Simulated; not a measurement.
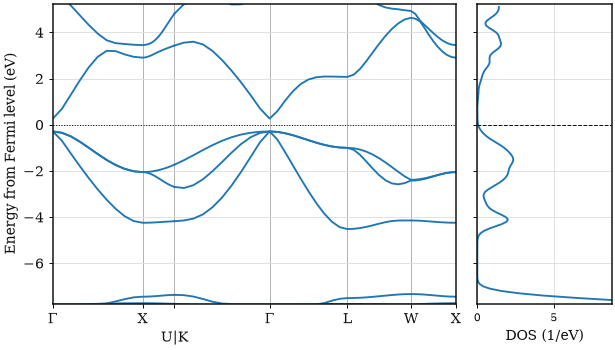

Band structure and density of states of zincblende CdSe, space group F-43m (No. 216), 2 atoms in the primitive cell, relaxed with r2SCAN (cubic a = 6.136 Å). Computed with an electronic-structure code: PBE, built-in PAW set, no spin polarisation, no spin-orbit coupling, 8×8×8 k mesh, 420 eV cutoff, Fermi-Dirac smearing of 0.02 eV. Energies are counted from the Fermi level. The DOS curve is built from the levels of the k mesh with Gaussians 0.55 eV wide, which also blur the band edges; ripples of that width can come from the mesh.

The material is gapped. The gap along this path is 0.56 eV and direct: both edges lie at Γ. Three bands meet at the valence-band top at Γ: it is triply degenerate (spin aside). The top valence band spans 2.1 eV and the lowest conduction band 4.4 eV. The direct gaps are 3.08 eV at L, 7.02 eV at W and 0.56 eV at Γ.

Spin-orbit coupling is left out, which matters for Se. LDA, GGA and most meta-GGA functionals understate gaps. The usual form of CdSe is wurtzite, though both occur.

Time and hardware: the PBE band structure behind this (2 atoms in its input) needed 3.5 s of wall time on 2 threads of Arm Neoverse V1, with a peak memory of 0.34 GiB. The host was shared, and the program was a development build.
